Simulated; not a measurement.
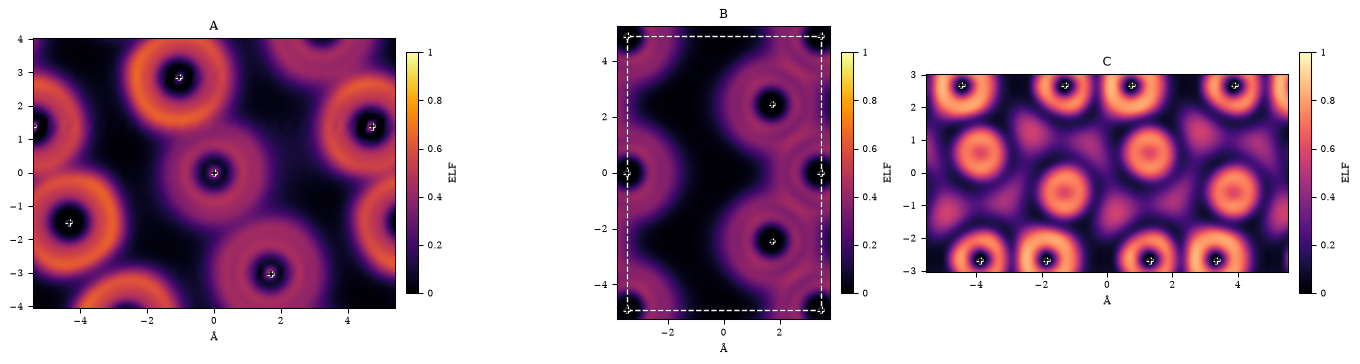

The electron localisation function of 3 systems, each on a plane through atoms (crosses mark nuclei in the plane).

Computed with DFT, PBE, PAW with the program's default frozen-core files, scalar-relativistic.

System 1: TaN, the (101) plane of the conventional cell. Space group P-62m; computed pressure about 5 GPa in this cell.

```yaml
crystal:
  lattice:
    - [5.19600, 0.00000, 0.00000]
    - [-2.59800, 4.49987, 0.00000]
    - [0.00000, 0.00000, 2.91100]
  atoms:
    - { symbol: Ta, position: [0.33333, 0.66667, 0.50000] }
    - { symbol: Ta, position: [0.66667, 0.33333, 0.50000] }
    - { symbol: Ta, position: [0.00000, 0.00000, 0.00000] }
    - { symbol: N, position: [0.39285, 0.00000, 0.00000] }
    - { symbol: N, position: [0.60715, 0.60715, 0.00000] }
    - { symbol: N, position: [0.00000, 0.39285, 0.00000] }
```

System 2: Pb, the (101) plane of the conventional cell. Space group Fd-3m; a structure from a database of computed crystals, not necessarily the ambient phase.

System 3: Bi₂Te₃, the (11̄0) plane of the conventional cell. Space group P1; changed on purpose from its base cell (equal xy, yz and zx shear strains of -3 %, PAW files); not relaxed (largest force 1.2 eV/Å).

### Which map belongs to which system?

Panel A is system 3, Bi₂Te₃: the plane holds Bi and Te. Bi–Te (3.06 Å): the ELF peaks at about 0.65 in the valence shell of Te, 1.3 Å from its nucleus, and drops to about 0.35 between the two atoms. Panel B is system 2, Pb: the plane holds Pb. Pb–Pb (3.00 Å): the ELF is about 0.45 at the midpoint. Panel C is system 1, TaN: the plane holds Ta and N. Ta–N (2.04 Å): the ELF peaks at about 0.85 in the valence shell of N, 0.6 Å from its nucleus, and is about 0.30 at the midpoint.

Timing: 3 timed runs behind this (inputs of 2 to 6 atoms) needed 5.2 s to 4.5 min of wall time each, on 1 to 2 threads of Arm Neoverse N1 or Arm Neoverse V1. Launch command of the longest: `dft run input.yaml --threads 2 --pin off --max-ram 6144MiB --backend cpu --events-out ev --progress --plain --runs-dir out`. The hosts were shared, so the times are rough. The program was a development build.
